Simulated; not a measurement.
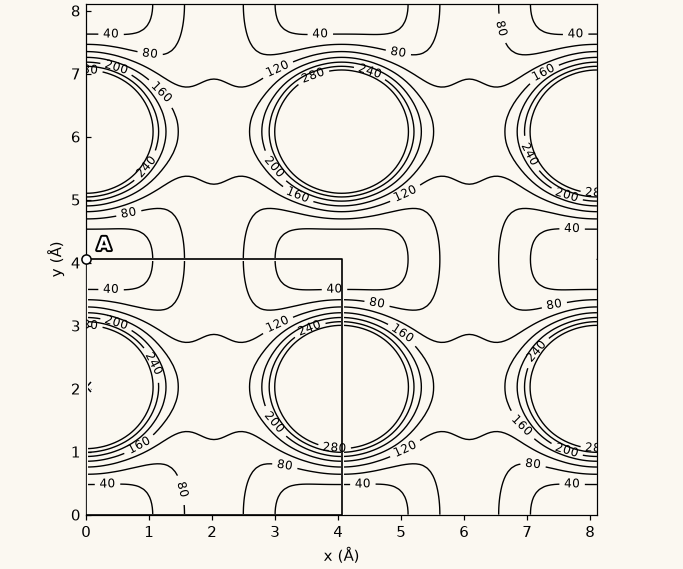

ZnSe (F-43m, No. 216; 8 atoms in the cell). Gamma surface: rigid slide across a plane, one fault a cell; the plane is (0 −1 0) of the conventional cell, and the faces at the cut hold Zn and Se. Places are given modulo a cell vector. The map is drawn in real space over the plane of the slide. Nothing is relaxed (rigid halves, spacing across the cut fixed). The scan uses a 6 × 6 grid; 15 points were computed and 20 follow by symmetry. At 1 point there is no value (left out of the scan, as a rule where atoms come close). Energies are in meV/Å², from the lowest grid point. The band gap closes in part of the range. Level of theory: DFT PBE, scalar-relativistic, plane waves, PAW. Settings: cutoff 520 eV, k-mesh 7×7×3 in the order of the run's cell vectors, gaussian smearing 0.05 eV, no spin polarisation.

The picture shows contour lines labelled in meV/Å² (none above 280), crosses at grid points without a value, the outline of one cell of the 2 × 2 shown, the point A. Between grid points the surface is interpolated.

> What is the easiest way out of the well at A, and how high is the barrier?

The easiest path leads from the well at (0/6, 0/6) of the cell vectors to its copy one period on. Its highest point lies about 99.5 meV/Å² above the bottom of the first well on the interpolated surface, at (3/6, 0/6) of the cell vectors. The start is the relaxed structure and all else is held, so a fully relaxed path at this level can only be lower. Long-range motion along the hardest cell direction needs about 142 meV/Å², so the motion is anisotropic.

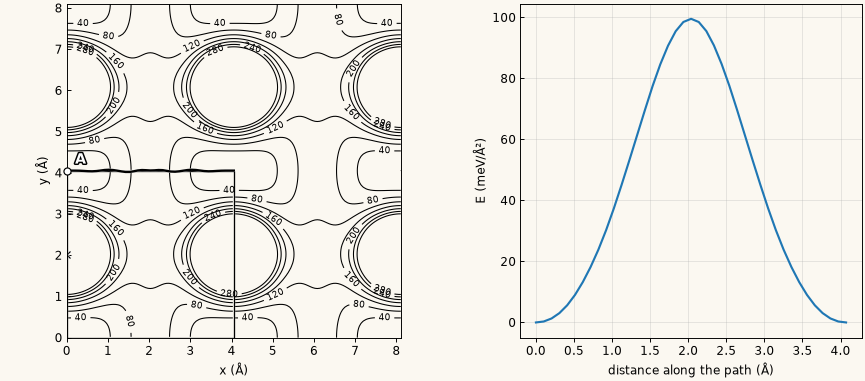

Drawn: contour lines labelled in meV/Å² (none above 280), crosses at grid points without a value, a line along the lowest path, the outline of one cell of the 2 × 2 shown, the energy along the path at the right. Between grid points the surface is interpolated.

PAW datasets: the set soft_1.

The run behind this (8 atoms in its input) took 18 min on 2 threads of Intel Xeon at 2.7 GHz. Command: `dft run input.yaml --threads 2 --pin off --max-ram 4096MiB --backend cpu --events-out ev --progress --plain --runs-dir out`. The host was shared, so the time is rough. The program was a development build.
